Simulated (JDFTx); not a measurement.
**GaP: single-point calculation (part 2 of 2)**

Continued. System: GaP (F-43m, 2 atoms in the cell). Method: Kohn-Sham DFT of a periodic cell, HSE06, PseudoDojo-SR-PBE-0.5-standard, no spin polarisation (JDFTx 1.7.0 (patched build)); cutoff 1088.45 eV, 3×3×3 k-mesh, fermi-dirac of 0.05 eV. The structure derives from an entry of the Crystallography Open Database.

Geometry of the input (Å; fractional positions):
```
0.0000  2.7252  2.7252
2.7252  0.0000  2.7252
2.7252  2.7252  0.0000
Ga 0.0000  0.0000  0.0000
P  0.7500  0.7500  0.7500
```

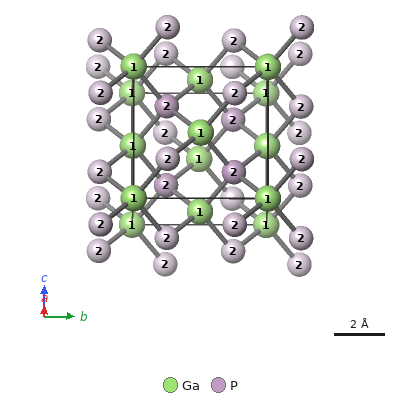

*The input geometry (ball-and-stick view of the cell 4 times as large as that of the calculation, set on its symmetry axes, seen at an oblique angle; neighbours outside the cell are drawn fainter; atoms are numbered from 1 in the order of the input). An atom can appear more than once, as a periodic image.*

**What the program printed, continued**
```
	FillingsUpdate:  mu: +0.310630094  nElectrons: 18.000000
SCF: Cycle:  0   F: -72.733073612904704   dF: -3.777e-04   |Residual|: 1.237e-02   |deigs|: 8.110e-03
	FillingsUpdate:  mu: +0.310628447  nElectrons: 18.000000
SCF: Cycle:  1   F: -72.733104068586570   dF: -3.046e-05   |Residual|: 1.275e-02   |deigs|: 9.064e-06
	FillingsUpdate:  mu: +0.310628224  nElectrons: 18.000000
SCF: Cycle:  2   F: -72.733113429592734   dF: -9.361e-06   |Residual|: 1.283e-02   |deigs|: 3.033e-06
	FillingsUpdate:  mu: +0.310628082  nElectrons: 18.000000
SCF: Cycle:  3   F: -72.733124437062855   dF: -1.101e-05   |Residual|: 1.293e-02   |deigs|: 1.336e-06
	FillingsUpdate:  mu: +0.310628131  nElectrons: 18.000000
SCF: Cycle:  4   F: -72.733126837729714   dF: -2.401e-06   |Residual|: 1.297e-02   |deigs|: 1.499e-06
	FillingsUpdate:  mu: +0.310628223  nElectrons: 18.000000
SCF: Cycle:  5   F: -72.733131788335371   dF: -4.951e-06   |Residual|: 1.300e-02   |deigs|: 7.089e-07
	FillingsUpdate:  mu: +0.310628152  nElectrons: 18.000000
SCF: Cycle:  6   F: -72.733131809391821   dF: -2.106e-08   |Residual|: 1.301e-02   |deigs|: 5.778e-07
	FillingsUpdate:  mu: +0.310628106  nElectrons: 18.000000
SCF: Cycle:  7   F: -72.733133724874079   dF: -1.915e-06   |Residual|: 1.302e-02   |deigs|: 8.076e-07
	FillingsUpdate:  mu: +0.310628131  nElectrons: 18.000000
SCF: Cycle:  8   F: -72.733133718366190   dF: +6.508e-09   |Residual|: 1.302e-02   |deigs|: 6.568e-07
	FillingsUpdate:  mu: +0.310628055  nElectrons: 18.000000
SCF: Cycle:  9   F: -72.733134305096911   dF: -5.867e-07   |Residual|: 1.302e-02   |deigs|: 6.266e-07
	FillingsUpdate:  mu: +0.310106454  nElectrons: 18.000000
SCF: Cycle: 10   F: -72.731876664409086   dF: +1.258e-03   |Residual|: 1.499e-02   |deigs|: 4.435e-03
	FillingsUpdate:  mu: +0.310022988  nElectrons: 18.000000
SCF: Cycle: 11   F: -72.731664539312931   dF: +2.121e-04   |Residual|: 1.828e-02   |deigs|: 1.877e-04
	FillingsUpdate:  mu: +0.310444364  nElectrons: 18.000000
SCF: Cycle: 12   F: -72.732766080478726   dF: -1.102e-03   |Residual|: 6.332e-03   |deigs|: 4.306e-03
	FillingsUpdate:  mu: +0.310645479  nElectrons: 18.000000
SCF: Cycle: 13   F: -72.733403580717365   dF: -6.375e-04   |Residual|: 1.328e-02   |deigs|: 2.523e-03
	FillingsUpdate:  mu: +0.310479009  nElectrons: 18.000000
SCF: Cycle: 14   F: -72.732909496883536   dF: +4.941e-04   |Residual|: 5.335e-03   |deigs|: 2.505e-03
	FillingsUpdate:  mu: +0.310723279  nElectrons: 18.000000
SCF: Cycle: 15   F: -72.732780358629128   dF: +1.291e-04   |Residual|: 3.744e-03   |deigs|: 5.212e-04
	FillingsUpdate:  mu: +0.311186914  nElectrons: 18.000000
SCF: Cycle: 16   F: -72.733060463001891   dF: -2.801e-04   |Residual|: 2.586e-03   |deigs|: 1.487e-03
	FillingsUpdate:  mu: +0.311237261  nElectrons: 18.000000
SCF: Cycle: 17   F: -72.733114107391529   dF: -5.364e-05   |Residual|: 3.057e-03   |deigs|: 1.903e-04
	FillingsUpdate:  mu: +0.311202663  nElectrons: 18.000000
SCF: Cycle: 18   F: -72.733121760987245   dF: -7.654e-06   |Residual|: 3.190e-03   |deigs|: 4.124e-05
	FillingsUpdate:  mu: +0.311113524  nElectrons: 18.000000
SCF: Cycle: 19   F: -72.732924486566603   dF: +1.973e-04   |Residual|: 1.371e-03   |deigs|: 9.777e-04
	FillingsUpdate:  mu: +0.311104730  nElectrons: 18.000000
SCF: Cycle: 20   F: -72.732901892146870   dF: +2.259e-05   |Residual|: 7.452e-04   |deigs|: 1.343e-04
	FillingsUpdate:  mu: +0.311108331  nElectrons: 18.000000
SCF: Cycle: 21   F: -72.732905004578896   dF: -3.112e-06   |Residual|: 4.904e-04   |deigs|: 6.373e-05
	FillingsUpdate:  mu: +0.311130315  nElectrons: 18.000000
SCF: Cycle: 22   F: -72.732944763517835   dF: -3.976e-05   |Residual|: 2.494e-04   |deigs|: 1.941e-04
	FillingsUpdate:  mu: +0.311127254  nElectrons: 18.000000
SCF: Cycle: 23   F: -72.732937690322856   dF: +7.073e-06   |Residual|: 5.606e-05   |deigs|: 6.650e-05
	FillingsUpdate:  mu: +0.311126889  nElectrons: 18.000000
SCF: Cycle: 24   F: -72.732933474180754   dF: +4.216e-06   |Residual|: 3.874e-05   |deigs|: 1.084e-05
	FillingsUpdate:  mu: +0.311128522  nElectrons: 18.000000
SCF: Cycle: 25   F: -72.732934356561657   dF: -8.824e-07   |Residual|: 8.226e-06   |deigs|: 1.466e-05
	FillingsUpdate:  mu: +0.311128753  nElectrons: 18.000000
SCF: Cycle: 26   F: -72.732934244281680   dF: +1.123e-07   |Residual|: 4.636e-06   |deigs|: 1.305e-06
	FillingsUpdate:  mu: +0.311128531  nElectrons: 18.000000
SCF: Cycle: 27   F: -72.732933755897037   dF: +4.884e-07   |Residual|: 3.587e-06   |deigs|: 2.189e-07
	FillingsUpdate:  mu: +0.311128626  nElectrons: 18.000000
SCF: Cycle: 28   F: -72.732933768047147   dF: -1.215e-08   |Residual|: 3.950e-06   |deigs|: 6.579e-08
	FillingsUpdate:  mu: +0.311128504  nElectrons: 18.000000
SCF: Cycle: 29   F: -72.732933792756697   dF: -2.471e-08   |Residual|: 3.712e-06   |deigs|: 2.827e-07
SCF: Converged (|Delta E|<1.000000e-07 for 2 iters).

	FillingsUpdate:  mu: +0.311128504  nElectrons: 18.000000
VxxLoop: Iter:  1   F: -72.732933792756697   dF: -2.379e-04
Constructing ACE exchange operator ... done.

	FillingsUpdate:  mu: +0.311092096  nElectrons: 18.000000
SCF: Cycle:  0   F: -72.733086056150484   dF: -1.523e-04   |Residual|: 1.791e-03   |deigs|: 1.859e-04
	FillingsUpdate:  mu: +0.311091780  nElectrons: 18.000000
SCF: Cycle:  1   F: -72.733091117676892   dF: -5.062e-06   |Residual|: 1.811e-03   |deigs|: 2.394e-06
	FillingsUpdate:  mu: +0.311091698  nElectrons: 18.000000
[... 29 further cycles ...]
SCF: Cycle: 31   F: -72.733096789086048   dF: -1.541e-08   |Residual|: 1.473e-06   |deigs|: 2.129e-07
	FillingsUpdate:  mu: +0.311155835  nElectrons: 18.000000
SCF: Cycle: 32   F: -72.733096793306089   dF: -4.220e-09   |Residual|: 1.077e-06   |deigs|: 7.383e-08
SCF: Converged (|Delta E|<1.000000e-07 for 2 iters).

	FillingsUpdate:  mu: +0.311155835  nElectrons: 18.000000
VxxLoop: Iter:  2   F: -72.733096793306089   dF: -1.630e-04
Constructing ACE exchange operator ... done.

	FillingsUpdate:  mu: +0.311153979  nElectrons: 18.000000
SCF: Cycle:  0   F: -72.733142580941404   dF: -4.579e-05   |Residual|: 3.009e-04   |deigs|: 2.842e-05
	FillingsUpdate:  mu: +0.311153612  nElectrons: 18.000000
SCF: Cycle:  1   F: -72.733142738126304   dF: -1.572e-07   |Residual|: 2.992e-04   |deigs|: 3.878e-07
	FillingsUpdate:  mu: +0.311153769  nElectrons: 18.000000
[... 6 further cycles ...]
SCF: Cycle:  8   F: -72.733144363608673   dF: -1.094e-09   |Residual|: 3.146e-04   |deigs|: 2.918e-07
	FillingsUpdate:  mu: +0.311153836  nElectrons: 18.000000
SCF: Cycle:  9   F: -72.733144368157824   dF: -4.549e-09   |Residual|: 3.149e-04   |deigs|: 8.458e-08
SCF: Converged (|Delta E|<1.000000e-07 for 2 iters).

	FillingsUpdate:  mu: +0.311153836  nElectrons: 18.000000
VxxLoop: Iter:  3   F: -72.733144368157824   dF: -4.757e-05
Constructing ACE exchange operator ... done.

	FillingsUpdate:  mu: +0.311154361  nElectrons: 18.000000
SCF: Cycle:  0   F: -72.733159292508589   dF: -1.492e-05   |Residual|: 9.643e-05   |deigs|: 5.706e-06
	FillingsUpdate:  mu: +0.311157822  nElectrons: 18.000000
SCF: Cycle:  1   F: -72.733157985531420   dF: +1.307e-06   |Residual|: 9.323e-05   |deigs|: 2.671e-05
	FillingsUpdate:  mu: +0.311160443  nElectrons: 18.000000
[... 11 further cycles ...]
SCF: Cycle: 13   F: -72.733157293491402   dF: -5.681e-09   |Residual|: 1.831e-06   |deigs|: 6.566e-08
	FillingsUpdate:  mu: +0.311164128  nElectrons: 18.000000
SCF: Cycle: 14   F: -72.733157296534543   dF: -3.043e-09   |Residual|: 2.019e-06   |deigs|: 1.395e-07
SCF: Converged (|Delta E|<1.000000e-07 for 2 iters).

	FillingsUpdate:  mu: +0.311164128  nElectrons: 18.000000
VxxLoop: Iter:  4   F: -72.733157296534543   dF: -1.293e-05
Constructing ACE exchange operator ... done.

	FillingsUpdate:  mu: +0.311162630  nElectrons: 18.000000
SCF: Cycle:  0   F: -72.733157093177496   dF: +2.034e-07   |Residual|: 7.027e-06   |deigs|: 1.563e-06
	FillingsUpdate:  mu: +0.311163124  nElectrons: 18.000000
SCF: Cycle:  1   F: -72.733157236749818   dF: -1.436e-07   |Residual|: 7.368e-06   |deigs|: 3.205e-07
	FillingsUpdate:  mu: +0.311163008  nElectrons: 18.000000
[... 7 further cycles ...]
SCF: Cycle:  9   F: -72.733156896446260   dF: -2.415e-09   |Residual|: 1.324e-05   |deigs|: 3.968e-07
	FillingsUpdate:  mu: +0.311164126  nElectrons: 18.000000
SCF: Cycle: 10   F: -72.733156903448261   dF: -7.002e-09   |Residual|: 1.371e-06   |deigs|: 2.909e-06
SCF: Converged (|Delta E|<1.000000e-07 for 2 iters).

	FillingsUpdate:  mu: +0.311164126  nElectrons: 18.000000
VxxLoop: Iter:  5   F: -72.733156903448261   dF: +3.931e-07
Constructing ACE exchange operator ... done.

	FillingsUpdate:  mu: +0.311163782  nElectrons: 18.000000
SCF: Cycle:  0   F: -72.733157302853940   dF: -3.994e-07   |Residual|: 9.265e-07   |deigs|: 8.209e-07
	FillingsUpdate:  mu: +0.311163805  nElectrons: 18.000000
SCF: Cycle:  1   F: -72.733157304781443   dF: -1.928e-09   |Residual|: 1.191e-07   |deigs|: 3.342e-07
	FillingsUpdate:  mu: +0.311163794  nElectrons: 18.000000
[... 10 further cycles ...]
SCF: Cycle: 12   F: -72.733157284199464   dF: -4.073e-09   |Residual|: 2.653e-08   |deigs|: 3.275e-08
	FillingsUpdate:  mu: +0.311163818  nElectrons: 18.000000
SCF: Cycle: 13   F: -72.733157285034153   dF: -8.347e-10   |Residual|: 7.683e-09   |deigs|: 2.564e-08
SCF: Converged (|Delta E|<1.000000e-07 for 2 iters).

	FillingsUpdate:  mu: +0.311163818  nElectrons: 18.000000
VxxLoop: Iter:  6   F: -72.733157285034153   dF: -3.816e-07
Constructing ACE exchange operator ... done.

	FillingsUpdate:  mu: +0.311163812  nElectrons: 18.000000
SCF: Cycle:  0   F: -72.733157332455150   dF: -4.742e-08   |Residual|: 1.184e-07   |deigs|: 7.229e-07
	FillingsUpdate:  mu: +0.311163811  nElectrons: 18.000000
SCF: Cycle:  1   F: -72.733157332453274   dF: +1.876e-12   |Residual|: 8.538e-08   |deigs|: 1.382e-07
	FillingsUpdate:  mu: +0.311163812  nElectrons: 18.000000
SCF: Cycle:  2   F: -72.733157331339484   dF: +1.114e-09   |Residual|: 6.501e-08   |deigs|: 8.842e-08
SCF: Converged (|Residual|<1.000000e-07 for 2 iters).

	FillingsUpdate:  mu: +0.311163812  nElectrons: 18.000000
VxxLoop: Iter:  7   F: -72.733157331339484   dF: -4.631e-08
Setting wave functions to eigenvectors of Hamiltonian
Converging empty states (this may take a while):
EmptyStates: None of the convergence criteria satisfied.
|deigs|: 2.199e-05
Computing exact exchange ... done.

# Stress tensor in Cartesian coordinates [Eh/a0^3]:
[  1.04337e-05            0            0  ]
[            0  1.04337e-05            0  ]
[            0            0  1.04337e-05  ]

# Ionic positions in lattice coordinates:
ion Ga   0.000000000000000   0.000000000000000   0.000000000000000 1
ion P   0.750000000000000   0.750000000000000   0.750000000000000 1

# Forces in Cartesian coordinates:
force Ga  -0.000000000000000   0.000000000000000  -0.000000000000000 1
force P   0.000000000000000  -0.000000000000000   0.000000000000000 1

# Energy components:
   Eewald =      -48.2388119437273133
       EH =       25.7349748630862614
     Eloc =      -65.7825709574523358
      Enl =      -36.3815870481481625
      Exc =      -17.9154978814374353
 Exc_core =        7.4885982466301968
      EXX =       -1.8068204369519438
       KE =       64.1685578266618393
-------------------------------------
     Etot =      -72.7331573313388731
       TS =        0.0000000000006075
-------------------------------------
        F =      -72.7331573313394841

IonicMinimize: Iter:   0  F: -72.733157331339484  |grad|_K:        nan
IonicMinimize: None of the convergence criteria satisfied after 0 iterations.

#--- Lowdin population analysis ---
# oxidation-state Ga +0.135
# oxidation-state P -0.084

Dumping 'run.eigStats' ...
	eMin: -0.297472 at state 3 ( [ +0.000000 +0.333333 -0.333333 ] spin 0 )
	HOMO: +0.266581 at state 0 ( [ +0.000000 +0.000000 +0.000000 ] spin 0 )
	mu  : +0.311164
	LUMO: +0.357047 at state 2 ( [ +0.000000 +0.333333 +0.333333 ] spin 0 )
	eMax: +0.731565 at state 2 ( [ +0.000000 +0.333333 +0.333333 ] spin 0 )
	HOMO-LUMO gap: +0.090466
	Optical gap  : +0.100443 at state 0 ( [ +0.000000 +0.000000 +0.000000 ] spin 0 )
WARNING: the last solve of the electrons (or of bands or displaced states from it) ended unconverged.
Done!
```

**Key numbers**

```csv
quantity,value
outcome,converged
space group (tolerance 0.01 Å),F-43m (216)
electrons treated,18
free energy,−1979.1700 eV
gap on the k-point mesh,2.46 eV
pressure,−0.31 GPa
largest force (length of the vector),under 0.001 eV/Å
hardware,"1 thread of Arm Neoverse V1, 24 GiB of memory available, shared host"
```

Notes on the run: WARNING: the last solve of the electrons (or of bands or displaced states from it) ended unconverged. Points of doubt noted for this run: coarse mesh. So coarse a mesh can miss the band edges, so the true gap of this method can be much smaller, or zero. The k-point mesh is coarse for a cell of this size, so the results may not be converged.
